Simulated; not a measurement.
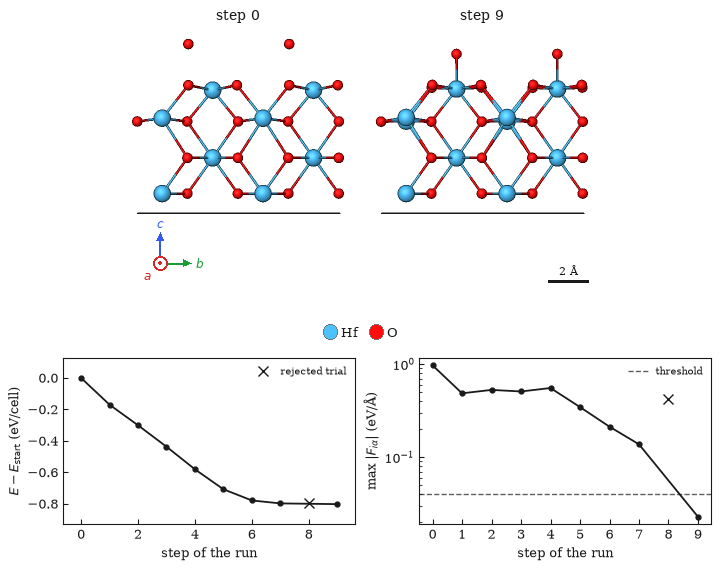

First and last geometry of a constrained relaxation of a slab of composition Hf8O17 (cut from the Fm-3m phase), with the history of the run. The picture is a ball-and-stick view of the 1 × 2 repeat of the cell, outlined in the plane, without the vacuum (origin shifted), seen along the a axis.

Case: 1 O a cell, anchor, over a top O site. The slab is the (1 1 0) face of HfO2 with O on it. 12 atoms are held fixed.

The calculation used an electronic-structure code, DFT PBE+D3(BJ), scalar-relativistic, plane waves, PAW. (plane-wave cutoff 420 eV; k-point mesh 2 × 3 × 1; occupations gaussian; smearing width 0.05 eV; collinear spin; dipole correction; atoms relaxed in a fixed cell; force threshold 0.04 eV/Å; at most 100 steps)

**Did the run converge, and what did it change?**

It converged. An O atom moves most: 1.31 Å at 68° to the normal (−c side). Largest moves by element: O 1.31 Å, Hf 0.14 Å. The cell stays as it was. Some distances before and after: Hf–O 3.176 → 2.509 Å, Hf–O 2.364 → 2.242 Å, Hf–Hf 3.412 → 3.498 Å, Hf–Hf 3.407 → 3.465 Å. New near contacts form, among them: Hf–O (3.18 → 2.51 Å). Bond angles that change, for instance: O–Hf–O 166.9° → 172.9°, O–Hf–O 116.2° → 112.4°, Hf–O–Hf 104.9° → 108.6°. After 8 accepted moves (9 points after the start) the energy has fallen by 0.802 eV per cell of the calculation. The largest force component left free by the constraints goes from 0.97 to 0.023 eV/Å. The line search rejected the trial step at point 8 of the run, counted from 0. The run may lie on a higher electronic state than the lowest, so the end point isn't shown to be the ground-state structure. Cost: 9.7 min on 8 threads of Arm Neoverse V1, with other jobs on the host, peak memory 4.4 GiB.

Limits of the set-up: the periodic images lie only 5.1 Å apart, so the values are limited by the cell's size.
